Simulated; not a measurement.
# Run report: SiO₂, geometry relaxation (part 1 of 2)

The run: geometry relaxation of SiO₂ (12 atoms in the cell). Method and program: DFT PBE, scalar-relativistic, plane waves, PAW, no spin polarisation.

The structure derives from a Materials Project entry. It belongs to a series of runs on one base structure; here: strain along c alone, the other axes held, atoms relaxed: +1.0 %. Figures and captions count atoms from 1; the log counts them from 0 in places.

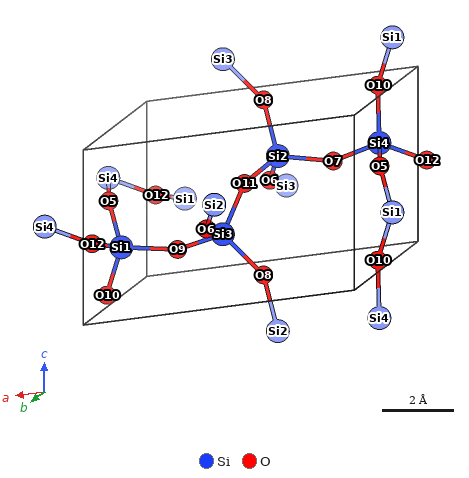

*The starting structure (ball-and-stick view of the cell of the calculation, seen at an oblique angle; neighbours outside the cell are drawn fainter; atoms are numbered from 1 in the order of the input). An atom can appear more than once, as a periodic image.*

## Key numbers

```json
{"quantity": "outcome", "value": "converged"}
{"quantity": "space group (tolerance 0.01 Å)", "value": "Pm (6)"}
{"quantity": "electrons treated", "value": "64"}
{"quantity": "free energy", "value": "−7096.3968 eV"}
{"quantity": "Fermi energy", "value": "3.276 eV"}
{"quantity": "gap on the k-point mesh", "value": "5.59 eV"}
{"quantity": "pressure", "value": "−0.27 GPa"}
{"quantity": "final volume", "value": "190.46 Å³"}
{"quantity": "largest force (length of the vector) at the end", "value": "0.008 eV/Å"}
{"quantity": "final cell", "value": "a = 8.393 Å, b = 5.127 Å, c = 5.165 Å, α = 121.03°, β = 90.00°, γ = 90.00°"}
{"quantity": "hardware", "value": "2 threads of Intel Xeon @ 2.60GHz (Ice Lake), 24 GiB of memory available, shared host"}
{"quantity": "wall time", "value": "85 s (CPU time 2.8 min)"}
{"quantity": "peak memory", "value": "0.68 GiB"}
```

Warnings of the run: the SCF threshold is looser than advised for the printed stress.

## The input
```yaml
crystal:
  lattice:
    - [8.3927239847, 0.0, 0.0]
    - [0.0, 4.4686150302, 2.5139604109]
    - [0.0, -4.4903256541, 2.5521585749]
  atoms:
    - { symbol: Si, position: [0.9373744333, 0.6694207182, 0.3396284883] }
    - { symbol: Si, position: [0.4373744333, 0.3396284883, 0.6694207182] }
    - { symbol: Si, position: [0.5626255667, 0.6694207182, 0.3396284883] }
    - { symbol: Si, position: [0.0626255667, 0.3396284883, 0.6694207182] }
    - { symbol: O, position: [0.0, 0.5975348017, 0.5975348017] }
    - { symbol: O, position: [0.5394822432, 0.0300363999, 0.4654357517] }
    - { symbol: O, position: [0.25, 0.2663707409, 0.5835219296] }
    - { symbol: O, position: [0.4605177568, 0.4654357517, 0.0300363999] }
    - { symbol: O, position: [0.75, 0.5835219296, 0.2663707409] }
    - { symbol: O, position: [0.0394822432, 0.4654357517, 0.0300363999] }
    - { symbol: O, position: [0.5, 0.5975348017, 0.5975348017] }
    - { symbol: O, position: [0.9605177568, 0.0300363999, 0.4654357517] }
basis:
  ecutwfc: 420
kpoints:
  mp_grid: { grid: [4, 6, 6] }
hamiltonian:
  xc: pbe
scf:
  occupations: { method: gaussian, width: 0.02 }
output:
  forces: true
  stress: true
  eigenvalues: true
  write_density: true
  write_potential: true
  elf: true
  volumetric_format: npy
relax:
  adjacent_minimum: "off"
  f_tol: 0.008
  max_steps: 40
```

Launched with:
```bash
dft run input.yaml --threads 2 --pin off --max-ram 5120MiB --backend cpu --events-out ev --progress --plain --runs-dir out
```

## What the program printed
```
Warning: output.stress: scf.convergence.dr2_threshold = 6.4e-8 eV (the default of a walk held to its f_tol) is looser than the 1.2e-9 eV advised for a printed stress (1e-10 eV for each atom of the cell: 12). What an SCF threshold leaves in a stress goes as its square root, and in the free energy as the threshold itself, and one threshold admits the most on a small cell: of the crystals measured, under no hybrid functional and no lock of the moments, on runs that ended without the residual-converged pass, on stresses that held no estimate of that error, the worst erred by over 100 MPa in a component at 1e-7 eV an atom and by under 5 at 1e-10. Every solve of this run answers to scf.convergence.dr2_threshold, and the tensor of one is reported: a single SCF on the reported geometry and on this run's grids (its basis.xc_grid and basis.ecutrho_ratio typed), with scf.convergence.dr2_threshold at 1.2e-9 eV or tighter, prints it and tightens no other solve. Else set scf.convergence.dr2_threshold to 1.2e-9 eV or tighter. The threshold is an SCF's pass mark: one that does not reach it within its budget of iterations ends unconverged, or closes short of it on a stop that the run arms, and scf.convergence.dr2_threshold's page says what that costs each kind of run
Engine: dft, x86_64-unknown-linux-gnu
Pseudopotentials: kind: paw
Pseudopotential: Si, paw, valence charge 4, recommended cutoff 420 eV (normal), Si.paw
Pseudopotential: O, paw, valence charge 6, recommended cutoff 420 eV (normal), O.paw
Functional definition: PBE
  parameter kappa = 0.804
  parameter beta = 0.06672455060314922
  exchange = pbe_x(kappa = kappa, mu = beta*pi^2/3)
  correlation = pbe_c(beta = beta)
Crystal: 12 atoms, lattice volume = 190.457 Å³
Basis set: ecut = 420 eV, 3747 PW (Γ), exchange–correlation on 120×72×72 points (8 copies of the dense FFT grid, shifted against one another)
Bands: 44, of which v1, the nominal top of the filled ones, is band 32 counted from 1 (31 counted from 0)
Symmetry: 2 space group operations
Space group: Pm (ITA 6), of the structure as read, at distance tolerance 5.8e-5 Å
k-points: 60 of 144 (time reversal used)
Non-local potential: Si, projectors of the file, l = 0: 2, l = 1: 2, l = 2: 2
Non-local potential: O, projectors of the file, l = 0: 2, l = 1: 2, l = 2: 1
PAW form: soft (Blöchl's): semilocal exchange-correlation on the pseudo side does not see the compensation charge
PAW one-centre angular grid: Si, 110 points (default); XC on 64 Gauss nodes
PAW one-centre angular grid: O, 110 points (default); XC on 64 Gauss nodes
Initial density: superposition of atomic densities (neutral atoms: chi_scale 0, normalization atom), corrected by the library's trained network
Initial wavefunctions: pseudopotential atomic-orbital guess
Functional: x = pbe(κ = 0.804, μ = 0.2195149727645171), c = pbe(β = 0.06672455060314922)
SCF iter   1: F=—  HF=-7096.378465 eV  |F-HF|=—  |Δ(HF+E_count)|=         —  Δρ=9.95e-4  dr2=7.88e-4  ethr=1.77e-3  ⟨swp⟩=8.0  Hψ=14148  notcnv=0  defer=54
preconditioner: auto → Resta (q_TF=auto, 2.275 Å⁻¹)  ε∞=2.7  [insulator: Δε(μ)=5.546 eV  Ē_g=16.326 eV  σ=0.020 eV  W_gap=1.00  n_scr=36 (ndim 8)  ℏωp=21.5 eV  f_vac=0.274  D(μ)=0.00/eV (n_scr^D=0)  ε∞_Penn≈2.7]
SCF iter   2: F=—  HF=-7096.380891 eV  |F-HF|=—  |Δ(HF+E_count)|=   2.43e-3  Δρ=4.86e-4  dr2=1.48e-4  ethr=1.23e-6  ⟨swp⟩=2.6  Hψ=5647  notcnv=0  defer=281
SCF iter   3: F=—  HF=-7096.381725 eV  |F-HF|=—  |Δ(HF+E_count)|=   8.34e-4  Δρ=1.98e-4  dr2=4.01e-5  ethr=2.32e-7  ⟨swp⟩=2.0  Hψ=4195  notcnv=0  defer=281
SCF iter   4: F=—  HF=-7096.381854 eV  |F-HF|=—  |Δ(HF+E_count)|=   1.29e-4  Δρ=3.22e-5  dr2=1.87e-6  ethr=6.26e-8  ⟨swp⟩=2.0  Hψ=3967  notcnv=0  defer=281
iter 5 did not close the SCF: its close was put off for the readings that it lacked (scf_convergence_deferred on its scf_iter line)
SCF iter   5: F=-7096.381858 eV  HF=-7096.381858 eV  |F-HF|=2.53e-7  |Δ(HF+E_count)|=   3.41e-6  Δρ=1.33e-5  dr2=3.11e-7  ethr=2.92e-9  ⟨swp⟩=2.0  Hψ=3785  notcnv=0  defer=281
SCF iter   6: F=-7096.381858 eV  HF=-7096.381858 eV  |F-HF|=1.10e-7  |Δ(HF+E_count)|=   3.77e-7  Δρ=1.05e-5  dr2=1.55e-7  ethr=4.86e-10  ⟨swp⟩=15.2  Hψ=21570  notcnv=0
SCF 1 converged in 6 iterations: F = -7096.381858 eV  dr2 = 1.55e-7
  greatest PAW one-centre occupation: 0.861 electrons in one spin orbital (limit 2), on the O atom at site 11 (counted from 0), in its partial waves of l = 0
relax step   1: F+E_penalty+E_count = -7096.38185791 eV  Δ(F+E_penalty+E_count) = +0.000e0 eV  max|allowed force component| = 3.120e-1 eV/Å  Δτ_max = 0.0000 Å  (6 SCF iters, dr2 threshold 1.60e-6 eV, accepted)
Initial density: handed on by an earlier stage of this run
Initial wavefunctions: those handed on with the density
iter 1 solved again at ethr=8.91e-7 eV; its pass at ethr=3.10e-3 eV (dr2=5.70e-4 eV) is discarded
SCF iter   1: F=—  HF=-7096.387438 eV  |F-HF|=—  |Δ(HF+E_count)|=         —  Δρ=6.71e-4  dr2=5.82e-4  ethr=8.91e-7  ⟨swp⟩=2.8  Hψ=8473  notcnv=0  defer=277
preconditioner: auto → Resta (q_TF=auto, 2.275 Å⁻¹)  ε∞=2.7  [insulator: Δε(μ)=5.563 eV  Ē_g=16.346 eV  σ=0.020 eV  W_gap=1.00  n_scr=36 (ndim 8)  ℏωp=21.5 eV  f_vac=0.272  D(μ)=0.00/eV (n_scr^D=0)  ε∞_Penn≈2.7]
SCF iter   2: F=—  HF=-7096.387423 eV  |F-HF|=—  |Δ(HF+E_count)|=   1.46e-5  Δρ=2.87e-4  dr2=1.27e-4  ethr=8.91e-7  ⟨swp⟩=2.1  Hψ=3603  notcnv=0  defer=277
SCF iter   3: F=—  HF=-7096.387392 eV  |F-HF|=—  |Δ(HF+E_count)|=   3.08e-5  Δρ=1.36e-4  dr2=2.38e-5  ethr=1.98e-7  ⟨swp⟩=2.0  Hψ=3785  notcnv=0  defer=277
SCF iter   4: F=-7096.387388 eV  HF=-7096.387388 eV  |F-HF|=7.61e-8  |Δ(HF+E_count)|=   4.08e-6  Δρ=2.78e-5  dr2=1.58e-6  ethr=9.51e-9  ⟨swp⟩=16.9  Hψ=26209  notcnv=0
SCF 2 converged in 4 iterations: F = -7096.387388 eV  dr2 = 1.58e-6
  greatest PAW one-centre occupation: 0.860 electrons in one spin orbital (limit 2), on the O atom at site 11 (counted from 0), in its partial waves of l = 0
relax step   2: F+E_penalty+E_count = -7096.38738815 eV  Δ(F+E_penalty+E_count) = -5.530e-3 eV  max|allowed force component| = 1.877e-1 eV/Å  Δτ_max = 0.0048 Å  (4 SCF iters, dr2 threshold 6.08e-6 eV, accepted)
SCF iter   1: F=—  HF=-7096.402222 eV  |F-HF|=—  |Δ(HF+E_count)|=         —  Δρ=3.46e-3  dr2=1.60e-2  ethr=3.65e-4  ⟨swp⟩=3.4  Hψ=6445  notcnv=0  defer=301
preconditioner: auto → Resta (q_TF=auto, 2.275 Å⁻¹)  ε∞=2.7  [insulator: Δε(μ)=5.608 eV  Ē_g=16.417 eV  σ=0.020 eV  W_gap=1.00  n_scr=36 (ndim 8)  ℏωp=21.5 eV  f_vac=0.274  D(μ)=0.00/eV (n_scr^D=0)  ε∞_Penn≈2.7]
SCF iter   2: F=—  HF=-7096.397664 eV  |F-HF|=—  |Δ(HF+E_count)|=   4.56e-3  Δρ=1.63e-3  dr2=3.84e-3  ethr=2.50e-5  ⟨swp⟩=3.0  Hψ=5317  notcnv=0  defer=301
SCF iter   3: F=—  HF=-7096.396596 eV  |F-HF|=—  |Δ(HF+E_count)|=   1.07e-3  Δρ=6.96e-4  dr2=6.07e-4  ethr=6.00e-6  ⟨swp⟩=2.0  Hψ=3775  notcnv=0  defer=301
SCF iter   4: F=—  HF=-7096.396520 eV  |F-HF|=—  |Δ(HF+E_count)|=   7.66e-5  Δρ=1.58e-4  dr2=3.08e-5  ethr=9.48e-7  ⟨swp⟩=2.0  Hψ=3836  notcnv=0  defer=301
SCF iter   5: F=—  HF=-7096.396527 eV  |F-HF|=—  |Δ(HF+E_count)|=   7.15e-6  Δρ=8.03e-5  dr2=9.07e-6  ethr=4.81e-8  ⟨swp⟩=2.0  Hψ=3726  notcnv=0  defer=301
SCF iter   6: F=-7096.396525 eV  HF=-7096.396525 eV  |F-HF|=8.58e-8  |Δ(HF+E_count)|=   1.67e-6  Δρ=2.03e-5  dr2=7.00e-7  ethr=3.44e-9  ⟨swp⟩=17.4  Hψ=24229  notcnv=0
SCF 3 converged in 6 iterations: F = -7096.396525 eV  dr2 = 7.00e-7
relax step   3: F+E_penalty+E_count = -7096.39652529 eV  Δ(F+E_penalty+E_count) = -9.137e-3 eV  max|allowed force component| = 1.087e-2 eV/Å  Δτ_max = 0.0296 Å  (6 SCF iters, dr2 threshold 2.20e-6 eV, accepted)
SCF iter   1: F=—  HF=-7096.397456 eV  |F-HF|=—  |Δ(HF+E_count)|=         —  Δρ=1.25e-3  dr2=2.09e-3  ethr=4.24e-5  ⟨swp⟩=3.5  Hψ=6773  notcnv=0  defer=303
preconditioner: auto → Resta (q_TF=auto, 2.275 Å⁻¹)  ε∞=2.7  [insulator: Δε(μ)=5.592 eV  Ē_g=16.401 eV  σ=0.020 eV  W_gap=1.00  n_scr=36 (ndim 8)  ℏωp=21.5 eV  f_vac=0.275  D(μ)=0.00/eV (n_scr^D=0)  ε∞_Penn≈2.7]
SCF iter   2: F=—  HF=-7096.396907 eV  |F-HF|=—  |Δ(HF+E_count)|=   5.50e-4  Δρ=6.53e-4  dr2=5.72e-4  ethr=3.26e-6  ⟨swp⟩=1.1  Hψ=3305  notcnv=0  defer=303
SCF iter   3: F=—  HF=-7096.396765 eV  |F-HF|=—  |Δ(HF+E_count)|=   1.42e-4  Δρ=2.22e-4  dr2=6.45e-5  ethr=8.93e-7  ⟨swp⟩=2.1  Hψ=3679  notcnv=0  defer=303
SCF iter   4: F=—  HF=-7096.396939 eV  |F-HF|=—  |Δ(HF+E_count)|=   1.75e-4  Δρ=5.96e-5  dr2=3.94e-6  ethr=1.01e-7  ⟨swp⟩=2.0  Hψ=3782  notcnv=0  defer=303
SCF iter   5: F=—  HF=-7096.396841 eV  |F-HF|=—  |Δ(HF+E_count)|=   9.85e-5  Δρ=1.13e-5  dr2=3.04e-7  ethr=6.16e-9  ⟨swp⟩=2.5  Hψ=3946  notcnv=0  defer=303
SCF iter   6: F=—  HF=-7096.396841 eV  |F-HF|=—  |Δ(HF+E_count)|=   1.03e-7  Δρ=8.16e-6  dr2=9.33e-8  ethr=1.00e-10  ⟨swp⟩=16.9  Hψ=21149  notcnv=0
SCF iter   7: F=-7096.396841 eV  HF=-7096.396841 eV  |F-HF|=2.64e-9  |Δ(HF+E_count)|=   1.15e-8  Δρ=2.35e-6  dr2=7.85e-9  ethr=1.00e-10  ⟨swp⟩=8.4  Hψ=15840  notcnv=0
SCF 4 converged in 7 iterations: F = -7096.396841 eV  dr2 = 7.85e-9
relax step   4: F+E_penalty+E_count = -7096.39684073 eV  Δ(F+E_penalty+E_count) = -3.154e-4 eV  max|allowed force component| = 7.657e-3 eV/Å  Δτ_max = 0.0128 Å  (7 SCF iters, accepted)
```

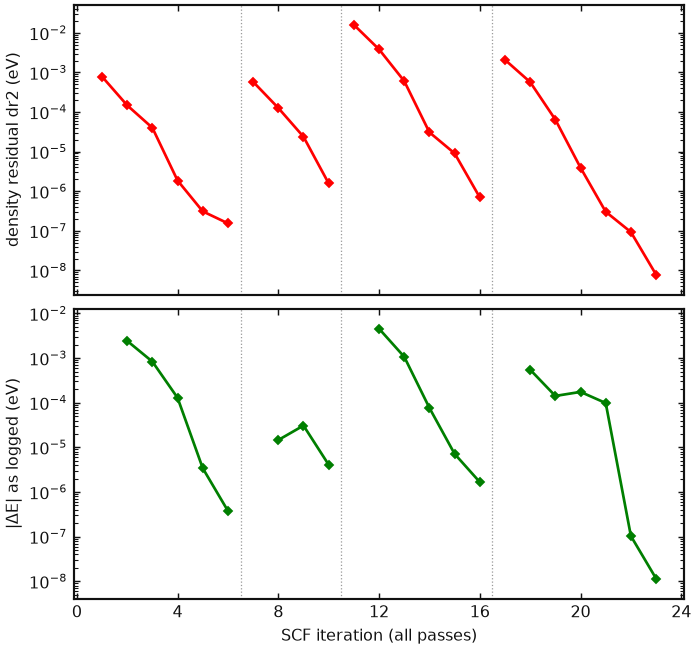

*Convergence of the self-consistent field: density residual dr2 and size of the energy change against the SCF iteration. The dotted lines part the SCF passes of the relaxation: geometry steps, rejected trials and re-solves on a re-selected basis.*

The passes take 6, 4, 6 and 7 iterations.

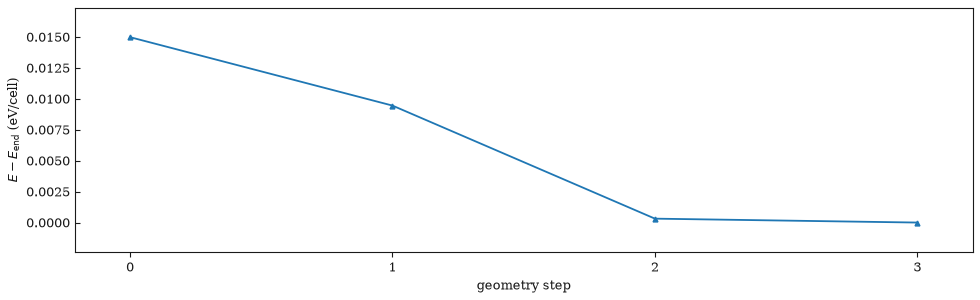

*Progress of the relaxation, step by step (the first geometry is step 0 here and step 1 in the log).*

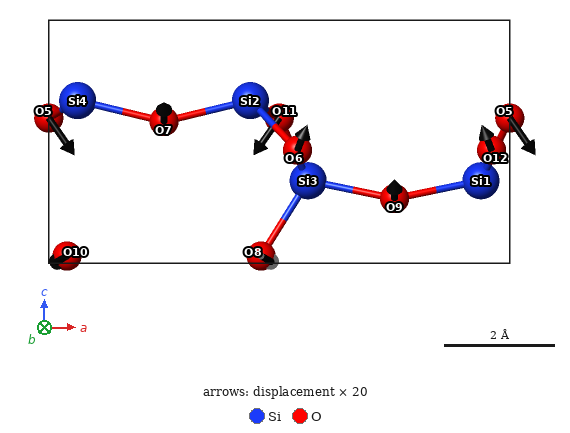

*The starting structure with the displacements as black arrows, magnified 20 times (ball-and-stick view of the cell of the calculation, along the b axis).*

The largest moves, 0.042 Å, are those of O5 and O11. Largest moves by element: O 0.042 Å, Si 0.002 Å. The lattice vectors keep their values. Distances before and after: Si2–O8 1.638 → 1.625 Å, Si1–O5 1.641 → 1.627 Å, Si1–O10 1.631 → 1.625 Å, Si2–O11 1.634 → 1.627 Å. Among the angles that change: Si1–O10–Si4 148.7° → 151.0°, Si1–O5–Si4 146.5° → 148.7°. The space group stays Pm (No. 6). The energy falls by 15.0 meV per cell of the calculation in 3 geometry steps. Largest force component: 0.31 eV/Å at the start, 0.0077 eV/Å at the end. (Atoms are counted from 1 in the order of the input.)
